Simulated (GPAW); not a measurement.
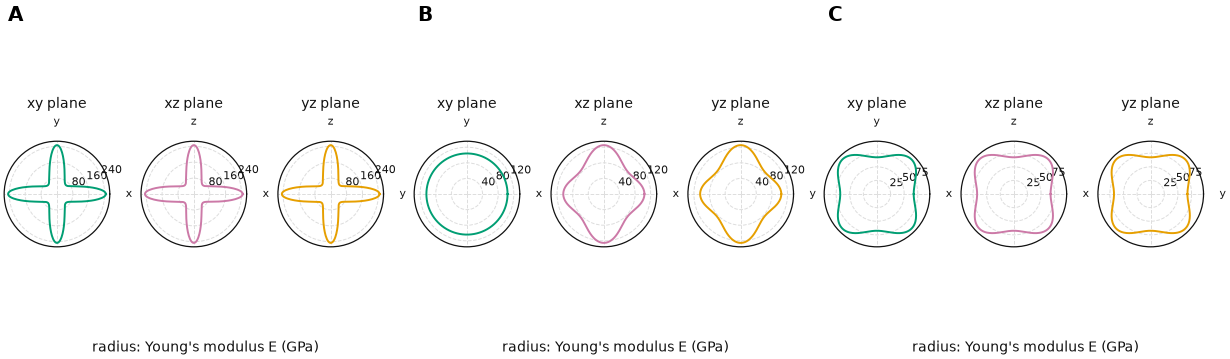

Each panel shows the Young's modulus as a function of direction in the xy, xz and yz planes for one of these solids: GaAs, P6_3mc (No. 186), 24.0 Å³/atom; Li₃BrO, Pm-3m (No. 221), 12.9 Å³/atom; ScF₃, Pm-3m (No. 221), 16.5 Å³/atom.

Method: PAW DFT in plane waves, on a grid or in atomic orbitals, no spin polarisation; elastic constants in Voigt order on the axes of the given cell (GPAW 26.7.0). Level: PBE.

**Which panel belongs to which solid?**

A is ScF₃ (E along x, y, z: 246, 246, 246 GPa); B is GaAs (E along x, y, z: 104, 104, 125 GPa); C is Li₃BrO (E along x, y, z: 67.5, 67.5, 67.5 GPa).

Time and hardware: 3 timed runs behind this (PBE elastic-constant) needed 6.1 to 9.5 min of wall time each, on one thread of various Arm Neoverse and Intel Xeon processors. Shared hosts.
